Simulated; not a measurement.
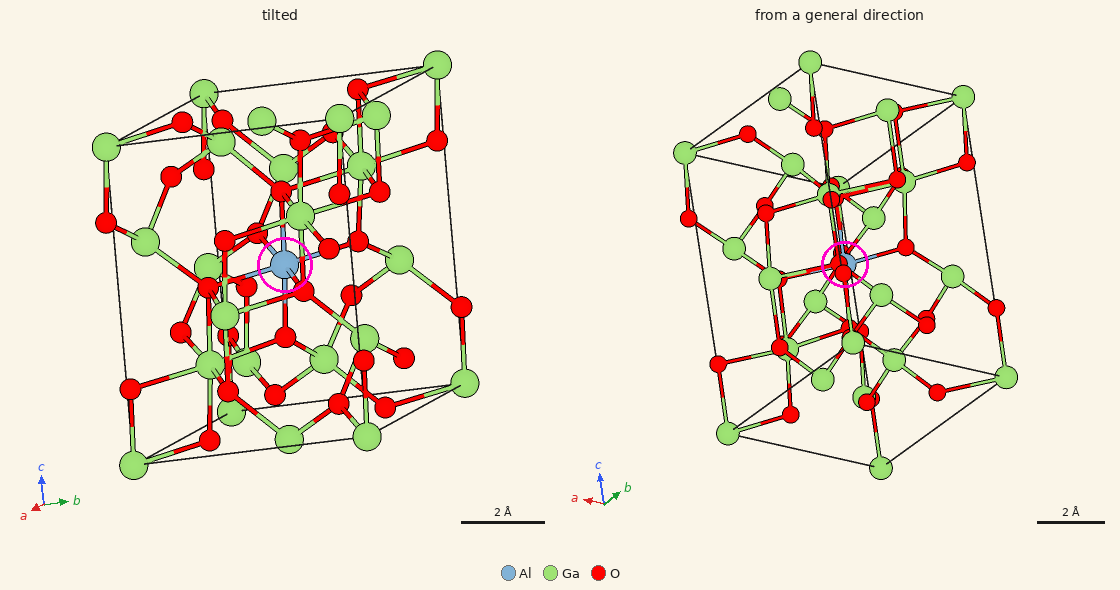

Crystal structure, ball-and-stick style, seen slightly off an axis and from a general direction. Lines trace the edges of the supercell. The host is Ga2O3, in a cell of 40 sites, and the cell is neutral. A ring marks the defect's site.

> What kind of defect was put in?

Aluminium on a gallium site (a substitutional impurity). It is bonded to six O in a distorted octahedral arrangement at about 1.9 to 2.0 Å.

The atoms were relaxed in the host's cell with DFT PBE, scalar-relativistic, plane waves, PAW.

Cost: the PBE relaxation behind this (40 atoms in its input) took 68 s on 8 threads of Arm Neoverse V1, with a peak memory of 2 GiB. The machine was shared, so the time is rough. The program was a development build.
